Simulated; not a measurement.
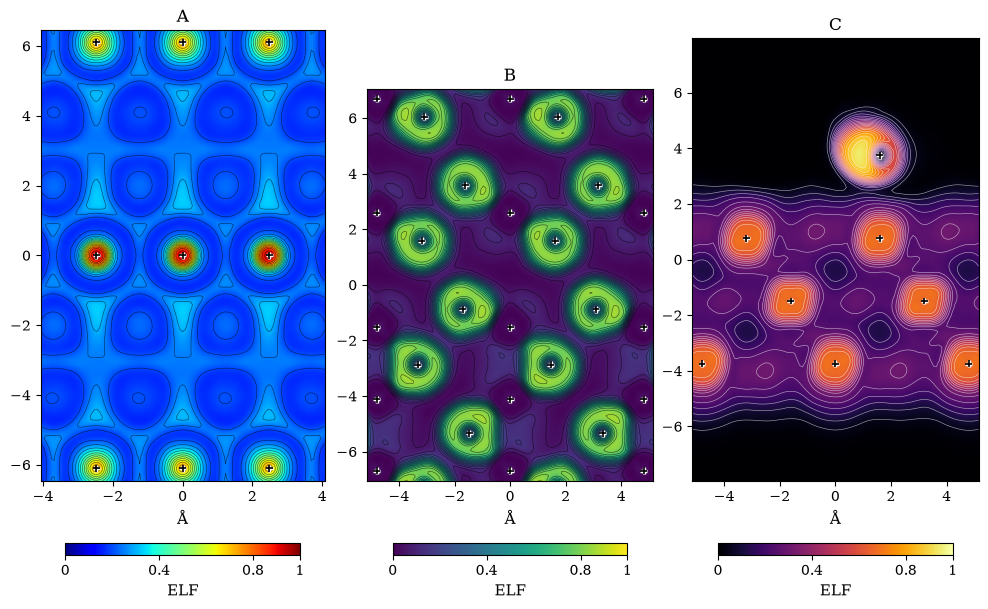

The electron localisation function of 3 systems, each on a plane through atoms (crosses mark nuclei in the plane).

These are results of Kohn-Sham DFT of a periodic cell, PBE, built-in PAW, not measurements.

System 1: Pt12NO2 (slab), the (110) plane of the calculation cell, a cut from vacuum to vacuum. Not relaxed (largest force 0.7 eV/Å).

```
Pt N O
1.0
     5.53778    0.00000    0.00000
    -2.76889    4.79586    0.00000
     0.00000    0.00000   22.52158
Pt N O
12 1 2
Direct
  0.33333 0.16667 0.35521
  0.33333 0.66667 0.35521
  0.83333 0.16667 0.35521
  0.83333 0.66667 0.35521
  0.66667 0.33333 0.45560
  0.66667 0.83333 0.45560
  0.16667 0.33333 0.45560
  0.16667 0.83333 0.45560
  0.00000 0.50000 0.55598
  0.00000 0.00000 0.55598
  0.50000 0.50000 0.55598
  0.50000 0.00000 0.55598
  0.50000 0.00000 0.68830
  0.74250 0.17182 0.68830
  0.37457 0.75057 0.68830
```

System 2: CuNi, the (010) plane of the conventional cell. Space group R-3m; a cell that goes back to a database of computed crystals (as listed there, or changed since), not necessarily the ambient phase; computed pressure about 8 GPa in this cell; the program warned that a starting moment wasn't kept; spin-polarised, but the moments vanished.

```xyz
6
Lattice="2.4780 0.0000 0.0000 -1.2390 2.1460 0.0000 0.0000 0.0000 12.2145" Properties=species:S:1:pos:R:3 pbc="T T T"
Cu    0.0000    0.0000    0.0000
Cu    1.2390    0.7153    4.0715
Cu    0.0000    1.4307    8.1431
Ni    0.0000    1.4307    2.0358
Ni    0.0000    0.0000    6.1073
Ni    1.2390    0.7153   10.1788
```

System 3: Al2O3, the (100) plane of the conventional cell. Space group R-3; a cell that goes back to a database of computed crystals (as listed there, or changed since), not necessarily the ambient phase; computed pressure about 8 GPa in this cell.

```
Al O
1.0
    -2.39880    4.15484    0.00000
     4.79760    0.00000    0.00000
     0.00000    0.00000  -13.38813
Al O
12 18
Cartesian
  2.3988 1.3849 -13.0329
  0.0000 2.7699 -8.5703
  0.0000 0.0000 -4.1075
  0.0000 0.0000 -9.2806
  2.3988 1.3849 -4.8179
  0.0000 2.7699 -0.3552
  0.0000 2.7699 -11.1567
  0.0000 0.0000 -6.6941
  2.3988 1.3849 -2.2314
  2.3988 1.3849 -8.9255
  0.0000 2.7699 -4.4627
  0.0000 0.0000 0.0000
  -0.6910 1.4726 -12.3868
  1.7078 2.8575 -7.9242
  1.7078 0.0877 -3.4614
  -1.4690 2.7197 -9.9268
  0.9298 4.1046 -5.4640
  0.9298 1.3347 -1.0013
  0.7780 1.5228 -9.9268
  -1.6208 2.9078 -5.4640
  3.1768 0.1379 -1.0013
  -0.7780 4.0170 -12.3868
  4.0196 1.2471 -7.9242
  1.6208 2.6320 -3.4614
  1.4690 2.8201 -12.3868
  1.4690 0.0502 -7.9242
  3.8678 1.4352 -3.4614
  0.6910 4.0672 -9.9268
  0.6910 1.2973 -5.4640
  3.0898 2.6822 -1.0013
```

> Which map belongs to which system?

Panel A is system 2, CuNi: the plane holds Cu and Ni. Cu–Cu (2.48 Å): the ELF is about 0.20 at the midpoint: no localised pair shows between them. Panel B is system 3, Al2O3: the plane holds Al and O. Al–O (1.83 Å): the ELF peaks at about 0.85 in the valence shell of O, 0.7 Å from its nucleus, and is about 0.80 at the midpoint. Panel C is system 1, Pt12NO2: the plane holds Pt and N. Pt–Pt (2.77 Å): the ELF is about 0.30 at the midpoint; no localised pair shows between them.

Cost: 3 timed runs behind this (PBE single point; inputs of 2 to 15 atoms) took 3.4 to 78 s of wall time each, on 2 to 4 threads of Arm Neoverse V1 or Arm Neoverse V2. Launch command of the longest: `dft run input.yaml --threads 4 --pin off --max-ram 11264MiB --backend cpu --events-out ev --progress --plain --runs-dir out`. The hosts were shared with other jobs. The program was a development build.
